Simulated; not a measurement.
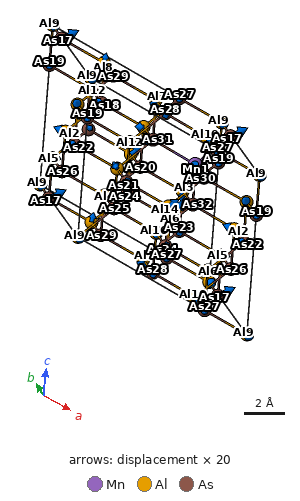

A relaxation of a defect cell of composition MnAl$_{15}$As$_{16}$ (cell charge −1). The starting structure is drawn; blue arrows show the displacements, magnified 20 times.

Style: ball-and-stick. Shown: the cell of the calculation, slightly off an axis.

Case: Mn on a Al site (a), charge -1, atoms relaxed at the host's cell.

All numbers below come from DFT PBE, scalar-relativistic, plane waves, PAW.

Input file:
```yaml
crystal:
  lattice:
    - [-5.727912321, -5.727912321, 5.727912321]
    - [5.727912321, 5.727912321, 5.727912321]
    - [-5.727912321, 5.727912321, -5.727912321]
  atoms:
    - { symbol: Mn, position: [0.7496923239, 0.4979429149, 0.7504183286], spin: 4.0 }
    - { symbol: Al, position: [0.0010721652, 0.4999851402, 0.4981070268] }
    - { symbol: Al, position: [0.7510372972, 0.7496763528, 0.5007025212] }
    - { symbol: Al, position: [0.2501324637, 0.4999493123, 0.249878326] }
    - { symbol: Al, position: [-0.0008459507, 0.7500321226, 0.2484328649] }
    - { symbol: Al, position: [0.7500463953, -4.00062e-05, 0.249780009] }
    - { symbol: Al, position: [0.4983421635, 0.5000002623, 0.0008893765] }
    - { symbol: Al, position: [0.248683475, 0.7500917343, -0.0012172374] }
    - { symbol: Al, position: [0.0016474808, 0.0028336737, 0.0015285885] }
    - { symbol: Al, position: [0.7490631098, 0.2499754894, -0.0016354459] }
    - { symbol: Al, position: [0.5009651083, 0.7493711408, 0.7508475338] }
    - { symbol: Al, position: [0.2499163954, -0.0001978181, 0.749780391] }
    - { symbol: Al, position: [-0.0014957975, 0.2499036933, 0.7487190042] }
    - { symbol: Al, position: [0.498976445, -0.0027782758, 0.4987831263] }
    - { symbol: Al, position: [0.2514027974, 0.2504963796, 0.5013901332] }
    - { symbol: Al, position: [0.5015505689, 0.2504018493, 0.2510454885] }
    - { symbol: As, position: [-0.0031026367, 0.7499904379, -0.0031738133] }
    - { symbol: As, position: [0.2502047668, 0.7498653118, 0.7493258557] }
    - { symbol: As, position: [0.0004519834, 0.0006019144, 0.7503444898] }
    - { symbol: As, position: [0.5003094778, 0.7482368253, 0.5000731279] }
    - { symbol: As, position: [0.2499061876, -0.0005578705, 0.4996928994] }
    - { symbol: As, position: [0.0002079712, 0.2500449574, 0.4993907766] }
    - { symbol: As, position: [0.749615298, 0.7498629393, 0.2499077571] }
    - { symbol: As, position: [0.4999326377, -0.0005868187, 0.249771429] }
    - { symbol: As, position: [0.2521503311, 0.2517669399, 0.2518978764] }
    - { symbol: As, position: [-0.0001663053, 0.4999706558, 0.247723034] }
    - { symbol: As, position: [0.7504299544, 0.0005734815, 0.0001878241] }
    - { symbol: As, position: [0.4996074737, 0.2500439385, -4.52437e-05] }
    - { symbol: As, position: [0.2479271654, 0.4999962838, -0.0003956763] }
    - { symbol: As, position: [0.7467358831, 0.2494076805, 0.7466572908] }
    - { symbol: As, position: [0.5019401932, 0.5019603131, 0.7524227141] }
    - { symbol: As, position: [0.756027593, 0.5009213301, 0.501361773] }
  host:
    lattice:
      - [0.0, 2.8639561605, 2.8639561605]
      - [2.8639561605, 0.0, 2.8639561605]
      - [2.8639561605, 2.8639561605, 0.0]
    atoms:
      - { symbol: Al, position: [0.0, 0.0, 0.0] }
      - { symbol: As, position: [0.75, 0.75, 0.75] }
total_charge: -1
basis:
  ecutwfc: 420
  xc_grid: 2
kpoints:
  mp_grid: { grid: [2, 2, 2], shift: [0.5, 0.5, 0.5] }
hamiltonian:
  xc: pbe
scf:
  occupations: { method: gaussian, width: 0.01 }
output:
  forces: true
  stress: false
  eigenvalues: true
  populations: true
  charged_corrections:
    defect_position: [0.75, 0.5, 0.75]
    epsilon: [[11.5641, 0.0, 0.0], [0.0, 11.5641, 0.0], [0.0, 0.0, 11.5641]]
  write_density: true
  write_potential: true
  elf: true
  volumetric_format: npy
magnetization:
  spin_polarized: true
relax:
  adjacent_minimum: "off"
  f_tol: 0.025
  max_steps: 45
```

Command:
```bash
dft run input.yaml --threads 4 --pin off --max-ram 10240MiB --backend cpu --events-out ev --progress --plain --runs-dir out
```

> What did the optimiser do to the structure, and how much energy did it gain?

The largest move is that of As32, 0.054 Å roughly along [−3 0 −2]. Largest moves by element: As 0.054 Å, Al 0.036 Å, Mn 0.022 Å. The cell stays as it was. Near-neighbour distances that change, for instance: Mn1–As30 2.444 → 2.504 Å, Al16–As32 2.498 → 2.454 Å, Mn1–As17 2.466 → 2.504 Å, Al10–As30 2.488 → 2.454 Å. Bond angles that change, for instance: Mn1–As17–Al9 111.6° → 109.5°. The energy falls by 71.9 meV per cell of the calculation in 2 geometry steps. The largest force component goes from 0.41 to 0.0059 eV/Å.

Limits of the set-up: the cell is charged, on a uniform background, and energies carry no finite-size correction.

The PBE relaxation behind this (32 atoms in its input) took 87 s (wall time) on 4 threads of Intel Xeon 6975P-C (Granite Rapids), with a peak memory of 3.1 GiB. The machine was shared, and the program was a development build.
